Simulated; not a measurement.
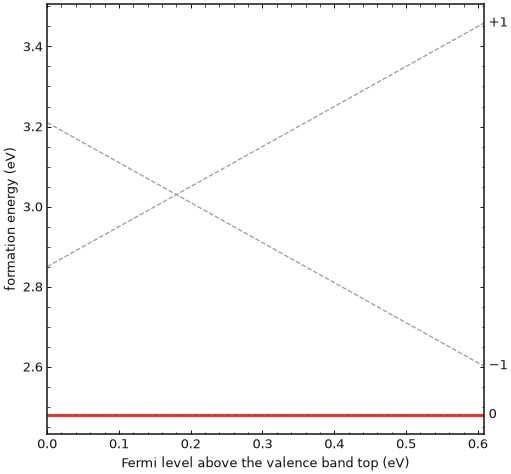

Calculation: charge states of a point defect in a periodic supercell, each relaxed, energies over the elements' standard states with the Fermi level at the host's valence band top, point-charge and potential alignment terms added, no band filling term, levels over that top; plane waves with PAW datasets; energies extrapolated to zero smearing. Level: PBE, allowed.

host atoms in supercell 32; wave cutoff 420 eV; k mesh 3×3×3; occupations Gaussian; smearing width 0.01 eV; k shift (0, 0, 0) (mesh steps); start displacement 0 Å; defect kind substitution; removed element Si; added element Hf; defect place (0.25, 0.25, 0.25) (fraction of the host cell vector); host gap 0.608 eV; static dielectric xx yy zz (12.98, 12.98, 12.98).

Structure:
```xyz
2
Lattice="0.0000 2.7350 2.7350 2.7350 0.0000 2.7350 2.7350 2.7350 0.0000" Properties=species:S:1:pos:R:3 pbc="T T T"
Si    1.3675    1.3675    1.3675
Si    0.0000    0.0000    0.0000
```

Formation energy of each charge state against the Fermi level for substitution (removed Si, added Hf) in Si. The thick line follows the lowest charge state; the axis spans the host's computed gap.

Of the charges run, 0 is the lowest at every Fermi level in the gap, so no transition level between them lies inside it. Of the charges run, the lowest is 0 at the valence band top, 0 at mid-gap and 0 at the conduction band bottom, 0.61 eV higher. With the Fermi level at mid-gap the formation energy is 2.5 eV against the elements' standard states.

Caveats: a crossing between the sampled k points may be missed; charged cell in a neutralising background; coarse k mesh; fractional moment from partly filled bands; narrow smearing for a metal; odd k mesh can miss points on the zone edge; potential alignment in doubt; small supercell; starting moments lost; symmetry that the supercell leaves at the site kept.

Wall-clock times with 32 atoms in the input: PBE single point, 5.6 s; PBE relaxation (3 runs), 34 to 67 s each. They ran on 4 threads of AMD EPYC 7B13 (Zen 3). Launch command: `dft run input.yaml --threads 4 --pin off --max-ram 10240MiB --backend cpu --events-out ev --progress --plain --runs-dir out`. This isn't a like-for-like benchmark. The machines were shared with other jobs. The program was a development build.
